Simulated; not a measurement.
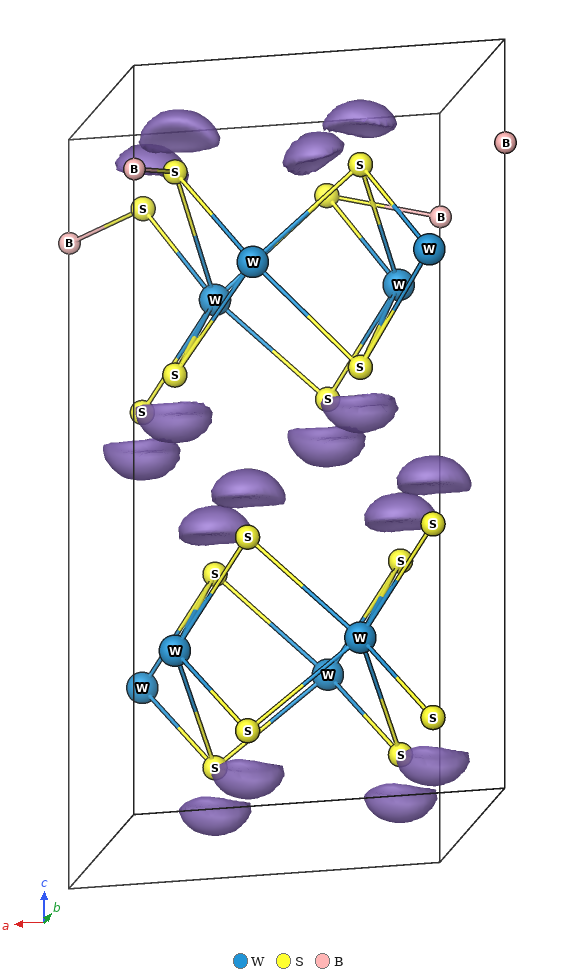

Figure 1: BW$_{8}$S$_{16}$ (cell charge +2, with a compensating background) (cell with a defect). Isosurface of the electron localisation function at 0.9 (purple), seen at an oblique angle. Only the valence region is drawn (cores and ρ < 0.01 e/Å³ removed). Sticks mark near contacts.

Spin-polarised.

Computed with DFT PBE+D3(BJ), scalar-relativistic, plane waves, PAW.

Q: Identify the bonds, lone pairs and shells in this picture.

A: At this value the surface marks out 16 lobes on S, pointing away from the bonds (lone pairs), counted in one cell of 25 atoms. Any copies at cell faces, edges or corners count once. Profiles from the grid: B–S (1.86 Å): the ELF peaks at about 0.85 between the atoms. W–S (2.38 Å): the ELF peaks at about 0.85 in the valence shell of S, 0.8 Å from its nucleus, and is about 0.45 at the midpoint.

The PBE+D3(BJ) relaxation behind this (25 atoms in its input) took 11 min of wall time on 4 threads of virtual AMD Turin (Zen 5), with a peak memory of 1.8 GiB. The host was shared, so the time is rough. The program was a development build.
